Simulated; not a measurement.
Input of the run:

```
crystal:
  lattice:
    - [4.8717955948, -1.9111799433, 0.0289482617]
    - [4.8717955948, 1.9111799433, 0.0289482617]
    - [-0.2600478518, 0.0, 9.2994848035]
  atoms:
    - { symbol: Ti, position: [0.0563042256, 0.0563042256, 0.3611589462] }
    - { symbol: Ti, position: [0.9436957744, 0.9436957744, 0.6388410538] }
    - { symbol: Ti, position: [0.7797674666, 0.7797674666, 0.2631725904], spin: 0.14 }
    - { symbol: Ti, position: [0.2202325334, 0.2202325334, 0.7368274096], spin: 0.14 }
    - { symbol: Ti, position: [0.1299094616, 0.1299094616, 0.0449502887], spin: 0.12 }
    - { symbol: Ti, position: [0.8700905384, 0.8700905384, 0.9550497113], spin: 0.12 }
    - { symbol: O, position: [0.9569920439, 0.9569920439, 0.1535350115] }
    - { symbol: O, position: [0.0430079561, 0.0430079561, 0.8464649885] }
    - { symbol: O, position: [0.8714861303, 0.8714861303, 0.4420960755] }
    - { symbol: O, position: [0.1285138697, 0.1285138697, 0.5579039245] }
    - { symbol: O, position: [0.2411754497, 0.2411754497, 0.2437190364] }
    - { symbol: O, position: [0.7588245503, 0.7588245503, 0.7562809636] }
    - { symbol: O, position: [0.5884747416, 0.5884747416, 0.3408475462] }
    - { symbol: O, position: [0.4115252584, 0.4115252584, 0.6591524538] }
    - { symbol: O, position: [0.6746511719, 0.6746511719, 0.054709098] }
    - { symbol: O, position: [0.3253488281, 0.3253488281, 0.945290902] }
basis:
  ecutwfc: 500
kpoints:
  mp_grid: { grid: [10, 10, 4] }
  band_path:
    path:
      - [[0.0, 0.0, 0.0], [-0.28849109, 0.28849109, 0.0]]
      - [[-0.71150891, -0.28849109, 0.0], [-0.5, -0.5, 0.0], [0.0, 0.0, 0.0], [-0.5, -0.5, 0.5], [-0.71239633, -0.28760367, 0.5]]
      - [[-0.28760367, 0.28760367, 0.5], [0.0, 0.0, 0.5], [0.0, 0.0, 0.0]]
      - [[-0.5, 0.0, 0.5], [0.0, 0.0, 0.0], [-0.5, 0.0, 0.0]]
    npoints: 10
hamiltonian:
  xc: r2scan
scf:
  occupations: { method: gaussian, width: 0.1 }
  n_extra_bands: 40
output:
  forces: true
  stress: true
  eigenvalues: true
  populations: true
  dos: { projected: true, de: 0.02, nscf_kmesh: { grid: [15, 15, 6] } }
  bader: false
magnetization:
  spin_polarized: true
checkpoint:
  read: start.run
  write: ck
  compress: false
  write_wavefunctions: false
  write_every: 100000
```

Run as:
```bash
dft run input.yaml --threads 4 --pin off --max-ram 10240MiB --backend cpu --events-out ev --progress --plain --runs-dir out
```

What does the calculation give for the electronic structure? The path is Γ–C|C2–Y2–Γ–M2–D|D2–A–Γ|L2–Γ–V2.

A metal: bands cross the Fermi level along this path. The density of states at the Fermi level isn't well fixed here: it changes fast, and within 0.3 eV it runs from 3.4 to 9.9 per eV and cell. By projected weight, the states within 0.3 eV of the Fermi level are Ti almost alone. The two spin channels differ: the cell has a net moment of 0.9 μB, with spin up in the majority.

The run may have settled in a state above the lowest, so this need not be the ground state.

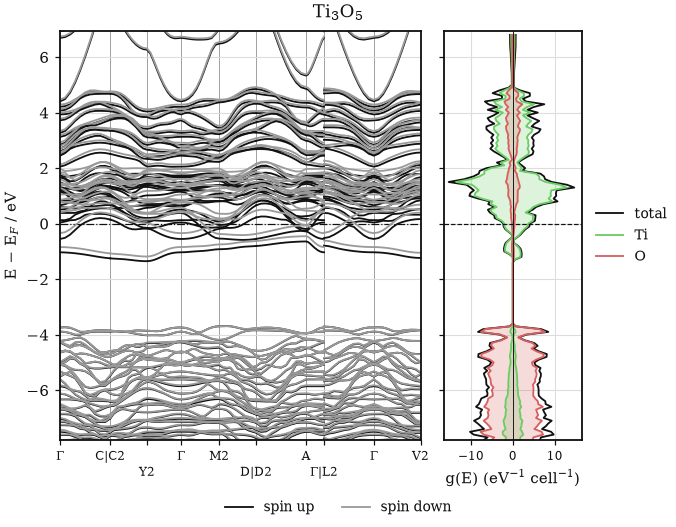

Band structure and density of states. Energies are counted from the Fermi level. The partial curves are projected on Löwdin-orthogonalised atomic shells. Spin-down states are drawn negative.

The calculation behind this (16 atoms in its input, 2 SCF iterations) took 3.3 min of wall time on 4 threads of Intel Xeon 6975P-C (Granite Rapids), with a peak memory of 6.9 GiB. The host was shared, so the time is rough. The program was a development build.
